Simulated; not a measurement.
## Electronic structure of WN in real space

Input

```
crystal:
  lattice:
    - [2.89, 0.0, 0.0]
    - [-1.445, 2.5028134169, 0.0]
    - [0.0, 0.0, 2.83]
  atoms:
    - { symbol: W, position: [0.3333333333, 0.6666666667, 0.5] }
    - { symbol: "N", position: [0.0, 0.0, 0.0] }
basis:
  ecutwfc: 500
kpoints:
  mp_grid: { grid: [18, 18, 14] }
hamiltonian:
  xc: r2scan
scf:
  occupations: { method: gaussian, width: 0.1 }
output:
  forces: true
  stress: true
  eigenvalues: true
  write_density: true
  write_potential: true
  elf: true
  volumetric_format: npy
relax:
  adjacent_minimum: "off"
  f_tol: 0.01
  max_steps: 80
  cell: { stress_tol: 0.05 }
```

Command:

```sh
dft run input.yaml --threads 2 --pin off --max-ram 4096MiB --backend cpu --events-out ev --progress --plain --runs-dir out
```

Below, planes, directions and counts refer to the conventional cell (a = 2.85 Å, b = 2.85 Å, c = 2.89 Å, α = 90.00°, β = 90.00°, γ = 120.00°).

The fields are those of the relaxed geometry.

Space group P-6m2; computed without spin polarisation.

Computed with DFT r2SCAN, scalar-relativistic, plane waves, PAW.

Core electrons are frozen (PAW), and the valence fields are smoothed inside the atomic spheres.

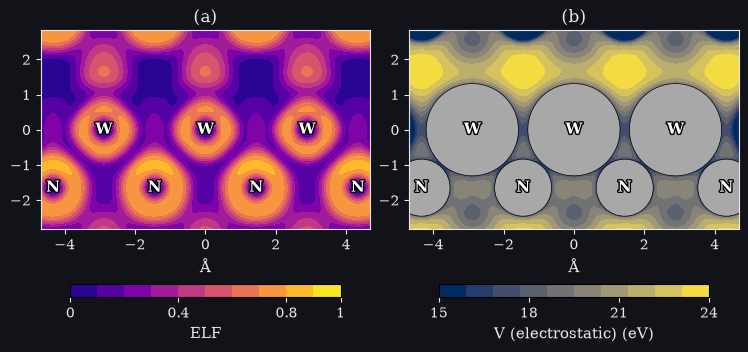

Figure 1. (a) electron localisation function; (b) electrostatic potential energy of an electron on the (110) plane of the conventional cell. Grey discs cover the atomic cores in the potential map.

Q: Read the bonding off the picture.

A: Atoms in the plane: W and N.
W–N (2.19 Å): the ELF peaks at about 0.80 in the valence shell of N, 0.7 Å from its nucleus, and is about 0.20 at the midpoint.
The features right at W lie inside the PAW spheres, where the map follows smoothed inner orbitals and isn't to be read closely.
Outside the cores the potential energy rises away from the atoms and is highest about 1.6 Å from the nearest atoms; its zero is arbitrary.

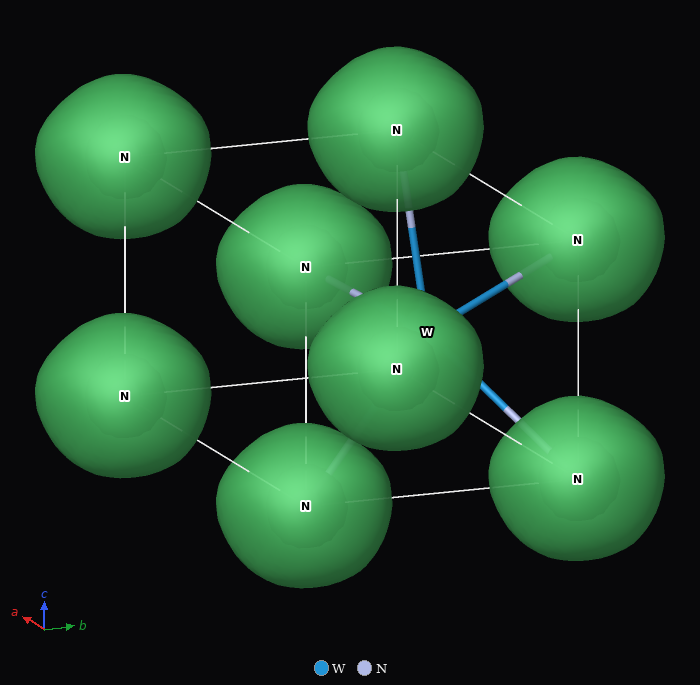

Figure 2. Isosurface of the electron localisation function at 0.65 (green), seen at an oblique angle. Core shells and regions of very low density are left out. Sticks mark near contacts.

Q: Where are the electrons localised?

A: The surface consists of one region wrapped around N (its valence shell), counted in one cell of 2 atoms. Any copies at cell faces, edges or corners count once. Along the contacts the grid gives the following. W–W (2.85 Å): the ELF is about 0.35 at the midpoint.

Q: Does the calculation make it a metal, or give it a gap?

A: It has no gap at the Fermi level in this calculation; for some compounds with open d or f shells that is a failure of the functional, or of the magnetic order tried, and not a property.

The r2SCAN cell relaxation behind this (2 atoms in its input) took 50 s of wall time on 2 threads of Arm Neoverse V2, with a peak memory of 0.49 GiB. The host was shared with other jobs. The program was a development build.
